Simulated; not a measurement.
Run report: ZrO2, field-gradient calculation

System: ZrO2 (3 atoms in the cell).
Method: DFT, PBE, plane waves, PAW, no spin polarisation.

Figures and captions count atoms from 1; the log counts them from 0 in places.

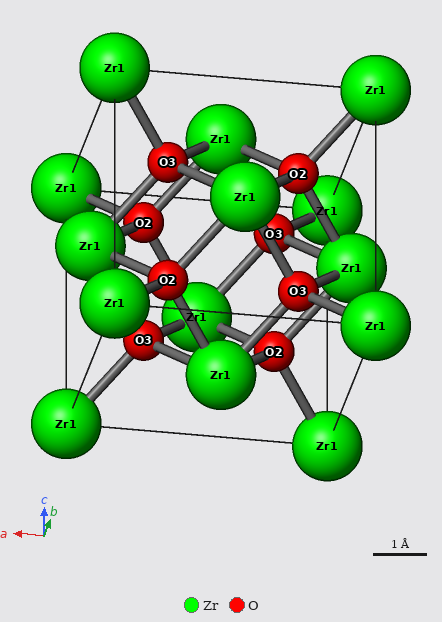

Fig. 1: The input geometry (ball-and-stick view of the cell 4 times as large as that of the calculation, set on its symmetry axes, seen at an oblique angle; atoms are numbered from 1 in the order of the input).

### The input
```yaml
crystal:
  lattice:
    - [0.0, 2.535, 2.535]
    - [2.535, 0.0, 2.535]
    - [2.535, 2.535, 0.0]
  atoms:
    - { symbol: Zr, position: [0.0, 0.0, 0.0] }
    - { symbol: O, position: [0.25, 0.25, 0.25] }
    - { symbol: O, position: [0.75, 0.75, 0.75] }
kpoints:
  mp_grid: { grid: [6, 6, 6] }
scf:
  occupations: { method: fermi_dirac, width: 0.02 }
  eigensolver: { kind: davidson }
hamiltonian:
  xc: pbe
  pseudopotentials: { kind: paw, frozen_core: stored }
output:
  forces: true
  stress: true
  populations: true
  efg: { quadrupole_moments_barn: { Zr: -0.176, O: -0.02558 } }
  write_density: true
  write_potential: true
  elf: true
  volumetric_format: npy
basis:
  precision: f64
```

Command:
```bash
dft run input.yaml --threads 1 --pin off --max-ram 3072MiB --backend cpu --events-out ev --progress --plain --runs-dir out
```

### The program's output
```
Zr: output.efg is read without spin–orbit coupling, which moves field gradients at and beside such atoms by some per cent and up to a factor of two; PAW files take it under magnetization.noncollinear and magnetization.spin_orbit
Engine: dft, x86_64-unknown-linux-gnu
Pseudopotentials: kind: paw
Pseudopotential: Zr, paw, valence charge 12, recommended cutoff 420 eV (normal), Zr.paw
Pseudopotential: O, paw, valence charge 6, recommended cutoff 420 eV (normal), O.paw
Functional definition: PBE
  parameter kappa = 0.804
  parameter beta = 0.06672455060314922
  exchange = pbe_x(kappa = kappa, mu = beta*pi^2/3)
  correlation = pbe_c(beta = beta)
Crystal: 3 atoms, lattice volume = 32.581 Å³
Basis set: ecut = 420 eV, 609 PW (Γ), exchange–correlation on 48×48×48 points (8 copies of the dense FFT grid, shifted against one another)
Bands: 16, of which v1, the nominal top of the filled ones, is band 12 counted from 1 (11 counted from 0)
Symmetry: 48 space group operations
Space group: Fm-3m (ITA 225), of the structure as read, at distance tolerance 3.2e-5 Å
k-points: 16 of 216
Non-local potential: Zr, projectors of the file, l = 0: 3, l = 1: 2, l = 2: 2, l = 3: 2
Non-local potential: O, projectors of the file, l = 0: 2, l = 1: 2, l = 2: 1
PAW form: soft (Blöchl's): semilocal exchange-correlation on the pseudo side does not see the compensation charge
PAW one-centre angular grid: Zr, 590 points (default); XC on 64 Gauss nodes
PAW one-centre angular grid: O, 110 points (default); XC on 64 Gauss nodes
Initial density: superposition of atomic densities (neutral atoms: chi_scale 0, normalization atom), corrected by the library's trained network
Initial wavefunctions: pseudopotential atomic-orbital guess
Functional: x = pbe(κ = 0.804, μ = 0.2195149727645171), c = pbe(β = 0.06672455060314922)
SCF iter   1: F=—  HF=-5323.801503 eV  |F-HF|=—  |Δ(HF+E_count)|=         —  Δρ=2.29e-3  dr2=1.14e-3  ethr=1.77e-3  ⟨swp⟩=5.4  Hψ=1088  notcnv=0
preconditioner: auto → none  [insulator: Δε(μ)=3.425 eV  Ē_g=17.355 eV  σ=0.020 eV  W_gap=1.00  n_scr=14 (ndim 8)  ℏωp=30.5 eV  f_vac=0.023  D(μ)=0.00/eV (n_scr^D=0)  ε∞_Penn≈4.1]
SCF iter   2: F=—  HF=-5323.802000 eV  |F-HF|=—  |Δ(HF+E_count)|=   4.97e-4  Δρ=1.62e-3  dr2=6.63e-4  ethr=4.73e-6  ⟨swp⟩=4.3  Hψ=844  notcnv=0  defer=3
iter 3 solved again at ethr=6.82e-8 eV; its pass at ethr=2.76e-6 eV (dr2=1.64e-5 eV) is discarded
SCF iter   3: F=—  HF=-5323.801869 eV  |F-HF|=—  |Δ(HF+E_count)|=   1.31e-4  Δρ=5.95e-4  dr2=1.67e-5  ethr=6.82e-8  ⟨swp⟩=2.8  Hψ=1040  notcnv=0
SCF iter   4: F=—  HF=-5323.801823 eV  |F-HF|=—  |Δ(HF+E_count)|=   4.61e-5  Δρ=1.59e-4  dr2=1.51e-6  ethr=6.82e-8  ⟨swp⟩=3.0  Hψ=636  notcnv=0
iter 5 did not close the SCF: its close was put off for the readings that it lacked (scf_convergence_deferred on its scf_iter line)
SCF iter   5: F=-5323.801830 eV  HF=-5323.801830 eV  |F-HF|=1.05e-8  |Δ(HF+E_count)|=   6.59e-6  Δρ=1.42e-5  dr2=1.66e-8  ethr=6.28e-9  ⟨swp⟩=3.0  Hψ=640  notcnv=0
SCF iter   6: F=-5323.801830 eV  HF=-5323.801830 eV  |F-HF|=4.31e-9  |Δ(HF+E_count)|=   2.41e-8  Δρ=4.04e-6  dr2=5.02e-9  ethr=6.91e-11  ⟨swp⟩=4.4  Hψ=661  notcnv=0
SCF 1 converged in 6 iterations: F = -5323.801830 eV  dr2 = 5.02e-9
  Residual-converged pass: ⟨swp⟩=5.1  Hψ=995  notcnv=0  max |occ|·‖R‖ = 9.5e-9 eV (tolerance 1.0e-8 eV)  dr2=5.03e-9  dr2_onsite=4.30e-10  max |Δocc| = 0.0e0
  greatest PAW one-centre occupation: 0.995 electrons in one spin orbital (limit 2), on the Zr atom at site 0 (counted from 0), in its partial waves of l = 0
```

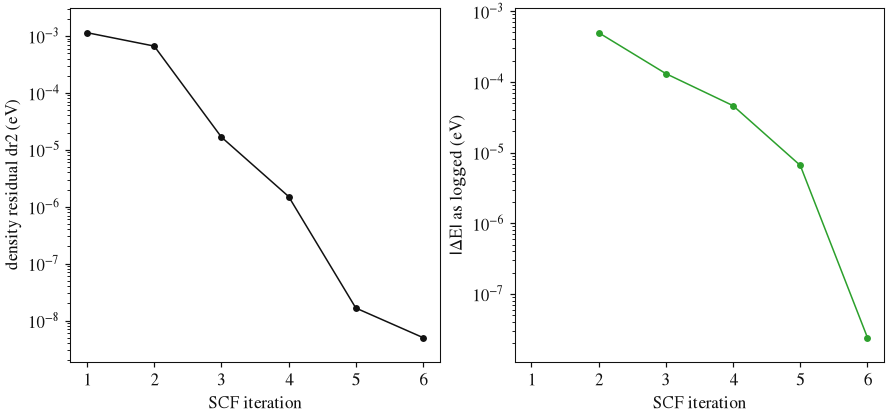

Fig. 2: Convergence of the self-consistent field: density residual dr2 and size of the energy change against the SCF iteration. The residual falls at every step.

```
SCF converged after 6 iterations
Free energy (F): -5323.801830 eV
Harris-Foulkes:  -5323.801830 eV  (|F-HF|=4.31e-9)
Internal energy: -5323.801830 eV  (E = F + TS)
E sigma→0 (E₀):  -5323.801830 eV
Fermi energy:    14.046033 eV
--- Per-component energies (eV) ---
  E_band       = -56.251669
  E_kinetic    = 689.107485
  E_local      = -1130.941499  (includes V_loc(G=0)·N_el)
  E_nonlocal   = 171.190129
  E_hartree    = 373.963407
  E_xc         = -312.417178
  E_vxc        = -383.462852  (∫ρ·V_xc dr)
  E_paw        = -3268.957938  (= ΣΔE_a)
  E_vpaw       = -150.076969  (= ΣTr[D̂ρ^β])
  E_aug_tail   = 0.005057  (compensation charges beyond the density's cutoff)
  E_ewald      = -1845.751294
  E_smearing   = -0.000000  (= −TS)
  E_closure    = 0.000000  (closes the sum)
  Σ components = -5323.801830   (vs F -5323.801830, Δ=0.00e0)
--- Forces (eV/Å), atoms counted from 1 ---
  atom   1  Zr    -0.00000000    -0.00000000    -0.00000000
  atom   2  O      0.00000000     0.00000000    -0.00000000
  atom   3  O      0.00000000     0.00000000     0.00000000
  max |Σ_I F_I| component: 4.63e-18 eV/Å
--- Stress (GPa, compression-positive) ---
        6.763548      -0.000000      -0.000000
       -0.000000       6.763548       0.000000
        0.000000      -0.000000       6.763548
  P = ⅓ Tr σ = 6.7635 GPa (67.635 kbar)
--- PAW observables at the nuclei: V_zz in 10²¹ V/m², potentials from the cell's mean, atoms counted from 1 ---
  atom   1  Zr V_zz =    -0.000000   η = 0.0000   by run symmetry: forbidden   C_q = +0.0000 MHz
            electrostatic potential = -5926.763441 V   contact ρ = none
  atom   2  O  V_zz =    -0.000000   η = 0.0000   by run symmetry: forbidden   C_q = +0.0000 MHz
            electrostatic potential = -629.377446 V   contact ρ = none
  atom   3  O  V_zz =    -0.000000   η = 0.0000   by run symmetry: forbidden   C_q = +0.0000 MHz
            electrostatic potential = -629.377446 V   contact ρ = none
--- Band table (eV; the first three rows and the last of 16) ---
  k-point 0: bands = ["-35.6791", "-13.5002", "-13.5002", "-13.5002", "-5.9087", "-3.3044", "7.0461", "7.0461", "7.0461", "11.8102", "11.8102", "11.8102", "15.7383", "15.7383", "19.0149", "21.8531"]
  k-point 1: bands = ["-35.6667", "-13.6993", "-13.5188", "-13.5188", "-5.5319", "-3.5649", "7.3079", "7.3079", "7.7723", "11.2075", "11.3587", "11.3587", "16.1912", "16.1912", "19.6158", "21.1805"]
  k-point 2: bands = ["-35.6416", "-14.0581", "-13.5557", "-13.5557", "-4.9856", "-3.7931", "7.8337", "7.8337", "9.1616", "10.2665", "10.8101", "10.8101", "16.5165", "16.5165", "18.7429", "21.0020"]
  k-point 15: bands = ["-35.6125", "-14.1405", "-13.8434", "-13.6871", "-4.3274", "-3.9129", "6.9493", "8.3323", "9.5538", "10.3704", "10.9162", "12.1958", "16.6172", "17.0957", "18.4694", "19.1261"]
--- Löwdin populations: 3 sites ---
  site symbol       q [e]
     0     Zr     10.5282
     1      O      6.6852
     2      O      6.6852
  spilling = 0.004225 (of n_electrons = 24.000000)
```

### File populations.tsv
```
# site	symbol	l	j	q
# orbitals = lowdin
# n_electrons = 24.000000
# spilling = 0.004225
0	Zr	0_4S	-	1.951264
0	Zr	0_5S	-	0.419528
0	Zr	1_4P	-	5.983398
0	Zr	2_4D	-	2.173962
1	O	0_2S	-	1.716762
1	O	1_2P	-	4.968463
2	O	0_2S	-	1.716762
2	O	1_2P	-	4.968463
```

### File rho_z.tsv
```
# z_ang	rho[e/angstrom^3]
# format = dft-planar-average/11
# lattice	0.000000000	2.535000000	2.535000000
# lattice	2.535000000	0.000000000	2.535000000
# lattice	2.535000000	2.535000000	0.000000000
# sites	3
# site	40	0.000000000	0.000000000	0.000000000
# site	8	1.267500000	1.267500000	1.267500000
# site	8	3.802500000	3.802500000	3.802500000
0.000000	9.476858e-1
0.149376	9.576450e-1
0.298753	9.809287e-1
0.448129	9.984626e-1
0.597505	9.880250e-1
0.746882	9.390234e-1
0.896258	8.546783e-1
1.045634	7.431947e-1
1.195010	6.136052e-1
1.344387	4.809653e-1
1.493763	3.695572e-1
1.643139	3.004682e-1
1.792516	2.782439e-1
1.941892	3.004682e-1
2.091268	3.695572e-1
2.240645	4.809653e-1
2.390021	6.136052e-1
2.539397	7.431947e-1
2.688774	8.546783e-1
2.838150	9.390234e-1
2.987526	9.880250e-1
3.136902	9.984626e-1
3.286279	9.809287e-1
3.435655	9.576450e-1
```

### File v_z.tsv
```
# z_ang	v_es[eV]	v_tot[eV]
# format = dft-planar-average/11
# xc	pbe
# density_cutoff_ev	1680
# datasets	Zr=:simpson_from_first_knot:soft	O=:simpson_from_first_knot:soft
# lattice	0.000000000	2.535000000	2.535000000
# lattice	2.535000000	0.000000000	2.535000000
# lattice	2.535000000	2.535000000	0.000000000
# sites	3
# site	40	0.000000000	0.000000000	0.000000000
# site	8	1.267500000	1.267500000	1.267500000
# site	8	3.802500000	3.802500000	3.802500000
0.000000	-9.340777e-1	-1.480790e1
0.149376	-1.111154e0	-1.499526e1
0.298753	-1.136090e0	-1.494826e1
0.448129	-5.729016e-1	-1.416934e1
0.597505	5.687080e-1	-1.262500e1
0.746882	2.214585e0	-1.037820e1
0.896258	4.237172e0	-7.675269e0
1.045634	6.424405e0	-4.712159e0
1.195010	8.614356e0	-1.845570e0
1.344387	1.071473e1	6.668779e-1
1.493763	1.261979e1	2.981216e0
1.643139	1.419582e1	4.890127e0
1.792516	1.490277e1	5.683352e0
1.941892	1.419582e1	4.890127e0
2.091268	1.261979e1	2.981216e0
2.240645	1.071473e1	6.668779e-1
2.390021	8.614356e0	-1.845570e0
2.539397	6.424405e0	-4.712159e0
2.688774	4.237172e0	-7.675269e0
2.838150	2.214585e0	-1.037820e1
2.987526	5.687080e-1	-1.262500e1
3.136902	-5.729016e-1	-1.416934e1
3.286279	-1.136090e0	-1.494826e1
3.435655	-1.111154e0	-1.499526e1
```

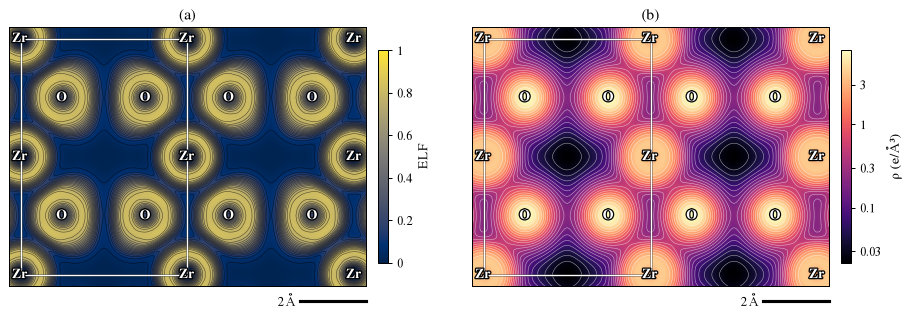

Fig. 3: (a) electron localisation function; (b) valence electron density on the (110) plane of the conventional cell. Atoms in the plane: Zr and O. Zr–O (2.20 Å): ρ at the midpoint is about 0.54 e/Å³; the ELF peaks at about 0.85 in the valence shell of O, 0.6 Å from its nucleus, and drops to about 0.20 between the two atoms. Away from the nuclei the density in this plane falls to 0.02 e/Å³ at its lowest. The strong features right at Zr lie inside the PAW spheres (semicore, d or f shells) and say nothing about bonding. Core electrons are frozen (PAW), so the fields are smoothed inside the atomic spheres.

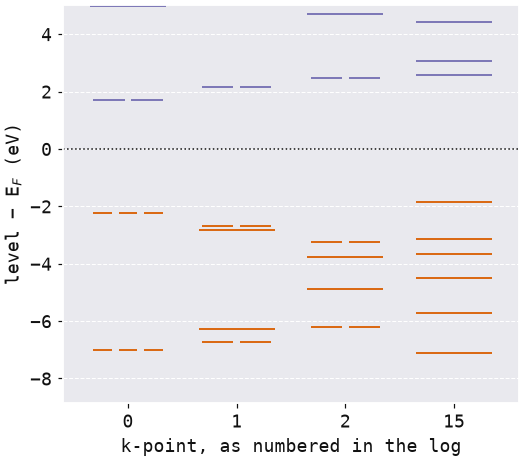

Fig. 4: Kohn–Sham levels near the Fermi level (dotted) at the few k-points that the log prints; levels within 0.02 eV of each other stand side by side. Among these points the highest filled and lowest empty levels are 3.54 eV apart; the gap on the full mesh, 3.39 eV, has an edge at a point that isn't printed.

### Key numbers

| quantity | value |
| --- | --- |
| outcome | converged |
| space group (tolerance 0.01 Å) | Fm-3m (225) |
| electrons treated | 24 |
| free energy | −5323.8018 eV |
| Fermi energy | 14.046 eV |
| gap on the k-point mesh | 3.39 eV |
| pressure | 6.76 GPa |
| field gradient V_zz (10²¹ V/m²) | zero at all sites |
| largest force (length of the vector), held atoms and coordinates included | under 0.001 eV/Å |
| hardware | 1 thread of AMD EPYC (Zen 5), 64 GiB of memory available, shared host |
| wall time | 0.54 s |
| peak memory | 0.35 GiB |

### Remarks

Settings chosen away from the usual ones: scf.eigensolver.kind = "davidson", basis.precision = "f64". Warnings of the run: the field gradients leave out spin–orbit coupling. The cell is under a pressure of 6.8 GPa at this level, so it is not at its equilibrium volume.
